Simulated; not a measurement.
# Run report: AlP, geometry relaxation (part 3 of 3)

AlP (slab, 16 atoms in the cell); DFT PBEsol, scalar-relativistic, plane waves, PAW, no spin polarisation; cutoff 420 eV, 7×3×1 k-mesh, Gaussian smearing of 0.05 eV. The structure derives from an entry of the Crystallography Open Database. The input holds or restrains some coordinates. It belongs to a series of runs on one base structure; here: lower part held, upper part relaxed from the bulk's places.

Geometry of the input (Å; fractional positions):
```
3.8681  0.0000  0.0000
0.0000  10.9407  0.0000
0.0000  0.0000  20.8022
Al 0.5000  0.7500  0.3605
Al 0.5000  0.2500  0.3605
P  0.0000  0.1250  0.3605
P  0.0000  0.6250  0.3605
Al 0.0000  0.5000  0.4535
Al 0.0000  0.0000  0.4535
P  0.5000  0.8750  0.4535
P  0.5000  0.3750  0.4535
Al 0.5000  0.2500  0.5465
Al 0.5000  0.7500  0.5465
P  0.0000  0.6250  0.5465
P  0.0000  0.1250  0.5465
Al 0.0000  0.0000  0.6395
Al 0.0000  0.5000  0.6395
P  0.5000  0.3750  0.6395
P  0.5000  0.8750  0.6395
```

Output, continued:
```
  k-point 1: bands = ["-12.5978", "-12.3175", "-11.6239", "-11.5369", "-11.2187", "-10.8582", "-10.8058", "-10.6061", "-6.4515", "-6.4334", "-6.0306", "-6.0275", "-5.0789", "-4.8957", "-3.9343", "-3.9222", "-3.5406", "-3.3183", "-3.1980", "-3.1006", "-3.0695", "-2.8036", "-2.5859", "-2.4755", "-2.2275", "-2.1010", "-2.0333", "-1.9549", "-1.8902", "-1.6639", "-1.5382", "-1.4364", "0.0125", "0.0815", "0.5206", "0.8936", "1.3987", "1.4341", "1.6982", "1.8148", "2.0265", "2.1408", "2.4602", "2.5125", "2.8456", "2.9268", "3.3695", "3.4153"]
  k-point 2: bands = ["-12.5467", "-11.7789", "-11.7680", "-11.5468", "-11.1231", "-10.8153", "-10.6586", "-10.4049", "-6.5182", "-6.4406", "-5.9038", "-5.7526", "-5.0826", "-4.8207", "-4.6744", "-4.1839", "-4.1472", "-3.5884", "-3.3875", "-3.3640", "-3.2644", "-3.1833", "-3.1124", "-3.0293", "-2.5989", "-2.4913", "-2.3835", "-2.2653", "-2.0685", "-1.8845", "-1.5422", "-1.3998", "0.0214", "0.0991", "0.9997", "1.3593", "1.8450", "2.3230", "2.3496", "2.5346", "2.5612", "2.6184", "2.8335", "2.8964", "2.9489", "3.0574", "3.2560", "3.3835"]
  k-point 7: bands = ["-11.4751", "-11.3347", "-11.0466", "-11.0117", "-10.5212", "-10.4935", "-10.1775", "-10.1754", "-6.8539", "-6.5257", "-6.3845", "-6.3236", "-6.2231", "-6.1054", "-6.0337", "-5.7774", "-4.4030", "-4.3595", "-4.0516", "-4.0318", "-3.6948", "-3.6400", "-3.4093", "-3.2537", "-3.0877", "-3.0814", "-2.8330", "-2.6557", "-2.1130", "-2.0548", "-1.4617", "-1.4404", "-0.2051", "-0.1476", "0.0966", "0.5934", "1.3828", "1.6611", "1.7588", "1.8636", "2.1683", "2.2615", "2.2859", "2.5920", "2.9967", "3.3718", "3.4560", "3.6829"]
--- Relaxed structure (5 steps of the walk, 5 accepted, 0 SCFs on fresh bases) ---
  F+E_penalty+E_count = -10119.26979997 eV   max|allowed force component| = 1.197e-2 eV/Å
  atoms:
    - { symbol: Al, position: [0.5000000000000001, 0.7499999999999999, 0.36053917769999994] }
    - { symbol: Al, position: [0.5000000000000001, 0.24999999999999997, 0.36053917769999994] }
    - { symbol: P, position: [0.0, 0.12499999999999999, 0.36053917769999994] }
    - { symbol: P, position: [0.0, 0.6249999999999999, 0.36053917769999994] }
    - { symbol: Al, position: [0.0, 0.49999999999999994, 0.4535130592] }
    - { symbol: Al, position: [0.0, 0.0, 0.4535130592] }
    - { symbol: P, position: [0.5000000000000001, 0.8749999999999999, 0.4535130592] }
    - { symbol: P, position: [0.5000000000000001, 0.37499999999999994, 0.4535130592] }
    - { symbol: Al, position: [0.5000000000000001, 0.25038866365696333, 0.5501121715289494] }
    - { symbol: Al, position: [0.5000000000000001, 0.7503886636569631, 0.5501121715289494] }
    - { symbol: P, position: [4.978983969212516e-35, 0.6268272636239599, 0.546795309520491] }
    - { symbol: P, position: [0.0, 0.12682726362396, 0.546795309520491] }
    - { symbol: Al, position: [0.0, -0.036446869458900445, 0.6175992918892462] }
    - { symbol: Al, position: [4.978983969212516e-35, 0.46355313054109953, 0.6175992918892462] }
    - { symbol: P, position: [0.5000000000000001, 0.3611778015648507, 0.6472946599593998] }
    - { symbol: P, position: [0.5000000000000001, 0.8611778015648507, 0.6472946599593998] }
```

Trajectory as extended XYZ (Å, eV, eV/Å), 5 frames, from step=1 to step=5:
```
16
Lattice="3.8681 0.0000 0.0000 0.0000 10.9407 0.0000 0.0000 0.0000 20.8022" Properties=species:S:1:pos:R:3:forces:R:3 step=1 energy=-10118.00681
Al    1.9341    8.2055    7.5000    0.0000  -1.2151   1.4948
Al    1.9341    2.7352    7.5000    0.0000  -1.2151   1.4948
P     0.0000    1.3676    7.5000    0.0000   0.5401  -1.0460
P     0.0000    6.8379    7.5000    0.0000   0.5401  -1.0460
Al    0.0000    5.4703    9.4341    0.0000   0.1327  -0.1047
Al    0.0000    0.0000    9.4341    0.0000   0.1327  -0.1047
P     1.9341    9.5731    9.4341    0.0000   0.5424  -0.6199
P     1.9341    4.1028    9.4341    0.0000   0.5424  -0.6199
Al    1.9341    2.7352   11.3681    0.0000   0.1327   0.1047
Al    1.9341    8.2055   11.3681    0.0000   0.1327   0.1047
P     0.0000    6.8379   11.3681    0.0000   0.5424   0.6199
P     0.0000    1.3676   11.3681    0.0000   0.5424   0.6199
Al    0.0000    0.0000   13.3022    0.0000  -1.2151  -1.4948
Al    0.0000    5.4703   13.3022    0.0000  -1.2151  -1.4948
P     1.9341    4.1028   13.3022    0.0000   0.5400   1.0460
P     1.9341    9.5731   13.3022    0.0000   0.5400   1.0460
16
Lattice="3.8681 0.0000 0.0000 0.0000 10.9407 0.0000 0.0000 0.0000 20.8022" Properties=species:S:1:pos:R:3:forces:R:3 step=2 energy=-10118.79929
Al    1.9341    8.2055    7.5000    0.0000  -1.2814   1.4971
Al    1.9341    2.7352    7.5000    0.0000  -1.2814   1.4971
P     0.0000    1.3676    7.5000    0.0000   0.5766  -1.0954
P     0.0000    6.8379    7.5000    0.0000   0.5766  -1.0954
Al    0.0000    5.4703    9.4341    0.0000   0.3742   0.0525
Al    0.0000    0.0000    9.4341    0.0000   0.3742   0.0525
P     1.9341    9.5731    9.4341    0.0000   0.5672  -0.5423
P     1.9341    4.1028    9.4341    0.0000   0.5672  -0.5423
Al    1.9341    2.7770   11.4017    0.0000   0.1112   0.2437
Al    1.9341    8.2473   11.4017    0.0000   0.1112   0.2437
P     0.0000    6.8898   11.3740    0.0000   0.1023   0.2971
P     0.0000    1.4195   11.3740    0.0000   0.1023   0.2971
Al    0.0000   -0.1212   13.1496    0.0000  -0.6289  -0.9592
Al    0.0000    5.3492   13.1496    0.0000  -0.6289  -0.9592
P     1.9341    4.0679   13.4029    0.0000   0.1809   0.5073
P     1.9341    9.5382   13.4029    0.0000   0.1809   0.5073
16
Lattice="3.8681 0.0000 0.0000 0.0000 10.9407 0.0000 0.0000 0.0000 20.8022" Properties=species:S:1:pos:R:3:forces:R:3 step=3 energy=-10119.17274
Al    1.9341    8.2055    7.5000    0.0000  -1.3197   1.4955
Al    1.9341    2.7352    7.5000    0.0000  -1.3197   1.4955
P     0.0000    1.3676    7.5000    0.0000   0.5992  -1.1290
P     0.0000    6.8379    7.5000    0.0000   0.5992  -1.1290
Al    0.0000    5.4703    9.4341    0.0000   0.5040   0.0770
Al    0.0000    0.0000    9.4341    0.0000   0.5040   0.0770
P     1.9341    9.5731    9.4341    0.0000   0.4944  -0.3764
P     1.9341    4.1028    9.4341    0.0000   0.4944  -0.3764
Al    1.9341    2.7984   11.4446    0.0000  -0.0174   0.1783
Al    1.9341    8.2687   11.4446    0.0000  -0.0174   0.1783
P     0.0000    6.9060   11.3785    0.0000  -0.0096   0.0299
P     0.0000    1.4356   11.3785    0.0000  -0.0096   0.0299
Al    0.0000   -0.2368   12.9928    0.0000  -0.2701  -0.3785
Al    0.0000    5.2336   12.9928    0.0000  -0.2701  -0.3785
P     1.9341    4.0395   13.4725    0.0000   0.0197   0.1050
P     1.9341    9.5098   13.4725    0.0000   0.0197   0.1050
16
Lattice="3.8681 0.0000 0.0000 0.0000 10.9407 0.0000 0.0000 0.0000 20.8022" Properties=species:S:1:pos:R:3:forces:R:3 step=4 energy=-10119.26788
Al    1.9341    8.2055    7.5000    0.0000  -1.3190   1.4977
Al    1.9341    2.7352    7.5000    0.0000  -1.3190   1.4977
P     0.0000    1.3676    7.5000    0.0000   0.5961  -1.1445
P     0.0000    6.8379    7.5000    0.0000   0.5961  -1.1445
Al    0.0000    5.4703    9.4341    0.0000   0.4286  -0.0861
Al    0.0000    0.0000    9.4341    0.0000   0.4286  -0.0861
P     1.9341    9.5731    9.4341    0.0000   0.3402  -0.2726
P     1.9341    4.1028    9.4341    0.0000   0.3402  -0.2726
Al    1.9341    2.7526   11.4483    0.0000  -0.0430  -0.0107
Al    1.9341    8.2229   11.4483    0.0000  -0.0430  -0.0107
P     0.0000    6.8680   11.3681    0.0000  -0.0046   0.0331
P     0.0000    1.3977   11.3681    0.0000  -0.0046   0.0331
Al    0.0000   -0.3760   12.8588    0.0000  -0.0588  -0.0142
Al    0.0000    5.0944   12.8588    0.0000  -0.0588  -0.0142
P     1.9341    3.9616   13.4697    0.0000   0.0609  -0.0023
P     1.9341    9.4319   13.4697    0.0000   0.0609  -0.0023
16
Lattice="3.8681 0.0000 0.0000 0.0000 10.9407 0.0000 0.0000 0.0000 20.8022" Properties=species:S:1:pos:R:3:forces:R:3 step=5 energy=-10119.26980
Al    1.9341    8.2055    7.5000    0.0000  -1.3152   1.4996
Al    1.9341    2.7352    7.5000    0.0000  -1.3152   1.4996
P     0.0000    1.3676    7.5000    0.0000   0.5910  -1.1412
P     0.0000    6.8379    7.5000    0.0000   0.5910  -1.1412
Al    0.0000    5.4703    9.4341    0.0000   0.4243  -0.0862
Al    0.0000    0.0000    9.4341    0.0000   0.4243  -0.0862
P     1.9341    9.5731    9.4341    0.0000   0.3118  -0.2677
P     1.9341    4.1028    9.4341    0.0000   0.3118  -0.2677
Al    1.9341    2.7394   11.4435    0.0000  -0.0111   0.0018
Al    1.9341    8.2098   11.4435    0.0000  -0.0111   0.0018
P     0.0000    6.8579   11.3745    0.0000  -0.0046  -0.0091
P     0.0000    1.3876   11.3745    0.0000  -0.0046  -0.0091
Al    0.0000   -0.3988   12.8474    0.0000  -0.0081   0.0062
Al    0.0000    5.0716   12.8474    0.0000  -0.0081   0.0062
P     1.9341    3.9515   13.4651    0.0000   0.0120  -0.0035
P     1.9341    9.4219   13.4651    0.0000   0.0120  -0.0035
```

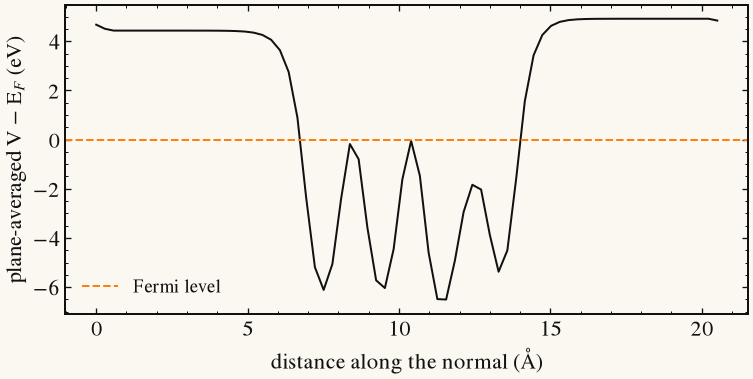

Fig. 1: Plane average of the electrostatic potential energy of an electron across the cell, from the Fermi level. The vacuum level lies 4.91 eV above the Fermi level on the upper side and 4.43 eV on the lower.

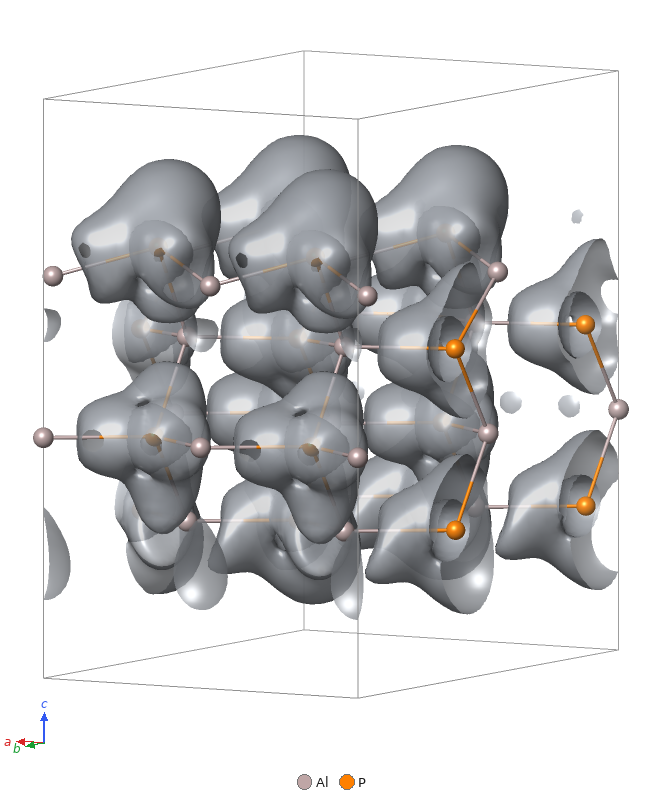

Fig. 2: Isosurface of the ELF at 0.7 (grey), seen at an oblique angle. Only the valence region is drawn (cores and ρ < 0.01 e/Å³ removed). Sticks mark near contacts. The fields are those of the smooth PAW valence density.

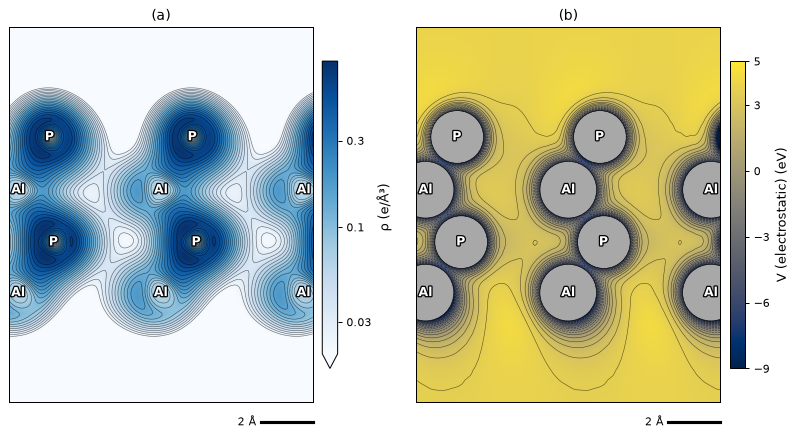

Fig. 3: (a) valence electron density; (b) electrostatic potential energy of an electron on the (100) plane of the calculation cell, a cut from vacuum to vacuum. Grey discs, where drawn, cover atomic cores. Al–P (2.36 Å): ρ is about 0.5 e/Å³ halfway. Al–P (2.43 Å): ρ at the midpoint is about 0.46 e/Å³. The density dies away to nearly zero in the vacuum.

Summary:

```csv
quantity,value
outcome,converged under the restraints of the input
electrons treated,64
free energy,−10119.2698 eV
"vacuum level above the Fermi level, top face",4.91 eV
"vacuum level above the Fermi level, bottom face",4.43 eV
Fermi energy,−0.831 eV
gap on the k-point mesh,1.03 eV
final volume,880.35 Å³
vacuum level above the Fermi level (upper face),4.91 eV
"largest force (length of the vector) at the end, held atoms and coordinates included",1.995 eV/Å
wall time,1.7 min (CPU time 3.3 min)
peak memory,1 GiB
```

Remarks:

Warnings of the run: the exchange-correlation potential is rough where the density is thin.

Hardware: 2 threads of Arm Neoverse V2. The host was shared, and the program was a development build.
